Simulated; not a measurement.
System: Ba₂HN.

Input

```
crystal:
  lattice:
    - [2.0130003733, 1.1622063074, 6.831]
    - [-2.0130003733, 1.1622063074, 6.831]
    - [0.0, -2.3244126148, 6.831]
  atoms:
    - { symbol: Ba, position: [0.24004, 0.24004, 0.24004] }
    - { symbol: Ba, position: [0.75996, 0.75996, 0.75996] }
    - { symbol: H, position: [0.0, 0.0, 0.0] }
    - { symbol: "N", position: [0.5, 0.5, 0.5] }
kpoints:
  mp_grid: { grid: [9, 9, 9] }
  band_path:
    path:
      - [0.0, 0.0, 0.0]
      - [0.5, 0.5, 0.5]
      - [0.8140355855, 0.1859644145, 0.5]
      - [0.5, -0.1859644145, 0.1859644145]
      - [0.5, 0.0, 0.0]
      - [0.0, 0.0, 0.0]
      - [0.3429822072, -0.3429822072, 0.0]
      - [0.6570177928, 0.0, 0.3429822072]
      - [0.5, 0.0, 0.5]
    npoints: 14
scf:
  occupations: { method: fermi_dirac, width: 0.01 }
hamiltonian:
  xc: pbesol
  pseudopotentials: { kind: paw }
output:
  forces: true
  stress: true
  eigenvalues: true
  efg: { contact_densities: true }
  populations: true
  bader: true
  dos: { projected: true, de: 0.2, e_range: [-14, 8] }
  write_density: true
  write_potential: true
  elf: true
  volumetric_format: npy
```

Run with:

```sh
dft run input.yaml --threads 1 --pin off --max-ram 4096MiB --backend cpu --events-out ev --progress --plain --runs-dir out
```

Below, planes, directions and counts refer to the conventional cell (a = 4.03 Å, b = 4.03 Å, c = 20.49 Å, α = 90.00°, β = 90.00°, γ = 120.00°).

Space group R-3m.

Level of theory: DFT, PBEsol, PAW with the program's default frozen-core files, scalar-relativistic.

What will maps of the valence pseudo-density and electron localisation function show?

Answer. Ba–N (2.77 Å): the density is about 0.25 e/Å³ at the midpoint; the ELF is about 0.15 at the midpoint: a largely ionic contact.
Ba–H (3.01 Å): ρ is about 0.13 e/Å³ halfway; the ELF climbs to about 1 towards the hydrogen.

Does the calculation give a band gap?

Answer. It is gapped, with a Kohn–Sham gap of 1.1 eV on the k-point mesh, an upper bound to the gap of this method.

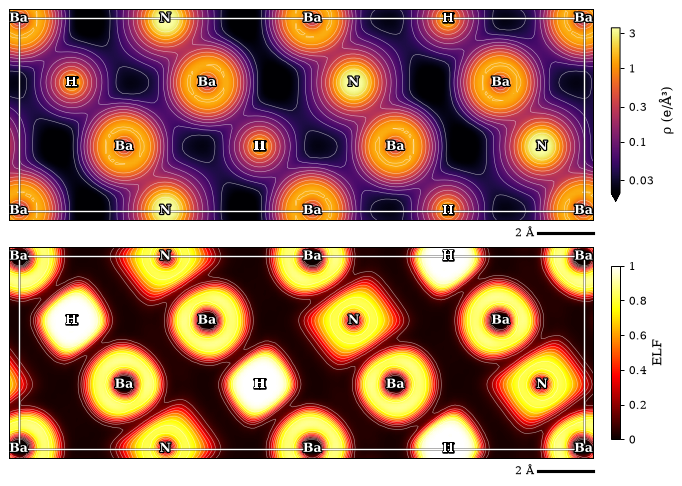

Computed valence pseudo-density and electron localisation function on the (110) plane of the conventional cell, in this order. 

Core electrons are frozen (PAW), and the valence fields are smoothed inside the atomic spheres.

Cost: the run behind this (4 atoms in its input) took 48 s of wall time on one thread of AMD EPYC 7R43 (Zen 3), with a peak memory of 0.54 GiB. The host was shared, so the time is rough. The program was a development build.
